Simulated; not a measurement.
# C: what the fields show

```
C
1.0
     0.00000   -2.45589    0.00000
    -2.12684   -1.22795    0.01101
    -0.06301   -0.81863  -10.60519
C
6
Direct
  0.11111 0.00000 0.66666
  0.55556 0.66667 0.33333
  0.33333 0.33334 0.00000
  0.88889 0.00000 0.33334
  0.66667 0.66666 0.00000
  0.44444 0.33333 0.66667
```

Space group P-1; a cell that goes back to a database of computed crystals (as listed there, or changed since), not necessarily the ambient phase.

Level of theory: DFT r2SCAN, scalar-relativistic, plane waves, PAW.

Core electrons are frozen (PAW), and the valence fields are smoothed inside the atomic spheres.

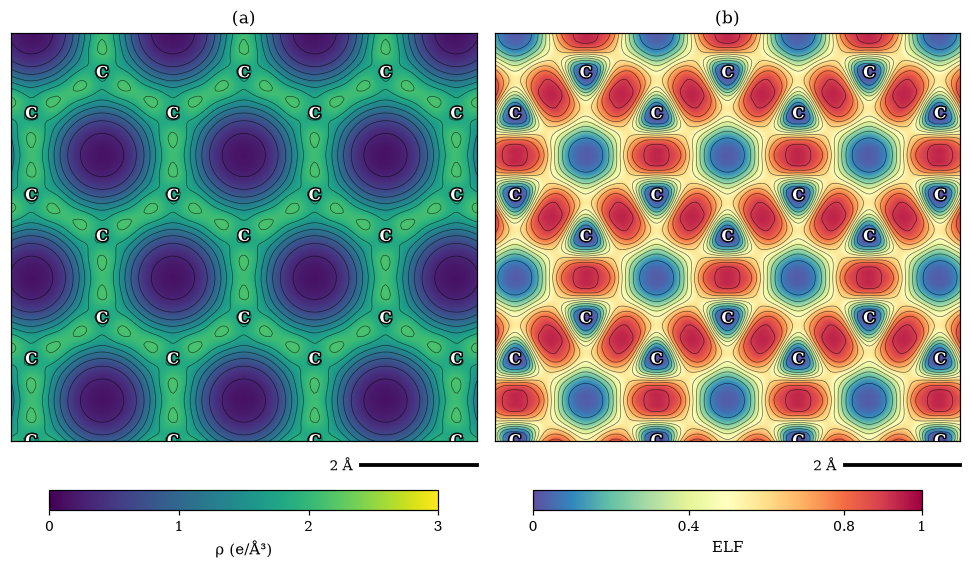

Figure 1. (a) valence electron density; (b) ELF on the (001) plane of the conventional cell.

Describe what can be read from this map.

Answer. Atoms in the plane: C. C–C (1.42 Å): ρ at the midpoint is about 2.1 e/Å³; the ELF peaks at about 0.95 between the atoms, as expected for a covalent bond. Between the atoms the lowest density in this plane is 0.15 e/Å³.

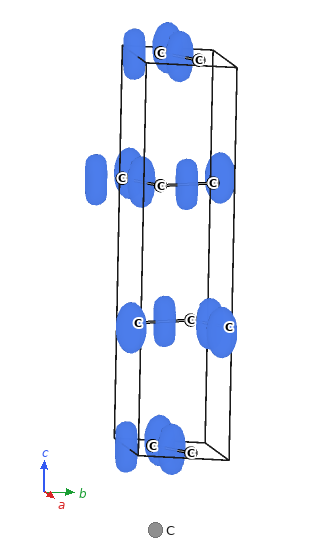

Figure 2. Isosurface of the electron localisation function at 0.8 (blue), seen slightly off an axis. Core shells and regions of very low density are left out. Sticks mark near contacts.

What do the ELF domains correspond to?

Answer. At this value the surface marks out nine regions between bonded C–C atoms (shared pairs), counted in one cell of 6 atoms. Regions shared between cells count once.

The r2SCAN single point behind this (6 atoms in its input) took 20 s (wall time) on 2 threads of Arm Neoverse V1, with a peak memory of 0.58 GiB. Command: `dft run input.yaml --threads 2 --pin off --max-ram 5120MiB --backend cpu --events-out ev --progress --plain --runs-dir out`. The host was shared, so the time is rough. The program was a development build.
